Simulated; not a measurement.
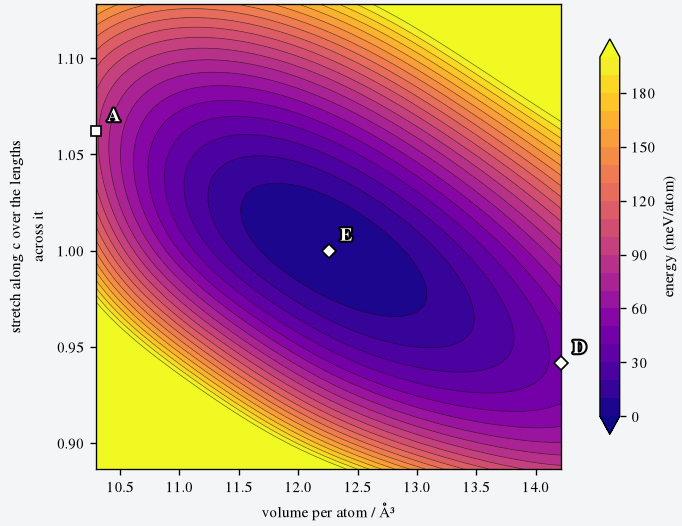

O (Fmmm, No. 69; 2 atoms in the cell). 
- The energy is mapped over volume and the cell's shape.
- First axis: volume per atom. Second axis: stretch along c over the lengths across it, relative to the relaxed cell.
- Nothing is relaxed (fractional coordinates fixed).
- The scan uses a 5 × 5 grid.
- Points are written as (first, second).
- All energies are given in meV/atom relative to the lowest grid point.
- The runs have no spin polarisation; a magnetic state may lie lower.
- Level of theory: DFT PBEsol, scalar-relativistic, plane waves, PAW. Settings: cutoff 520 eV, k-mesh 22×22×22, gaussian smearing 0.15 eV, no spin polarisation.

In the figure: filled contours, one colour for all values above the top of the scale, lettered points. Between grid points the surface is interpolated.

Q: Rank the lettered points by energy, lowest first.

A: E (0 meV/atom), D (43 meV/atom), A (93 meV/atom).

Time and hardware: the run behind this (2 atoms in its input) took 10 min on one thread of Arm Neoverse V2. The command was `dft run input.yaml --threads 1 --pin off --max-ram 2048MiB --backend cpu --events-out ev --progress --plain --runs-dir out`. The host was shared, and the program was a development build.
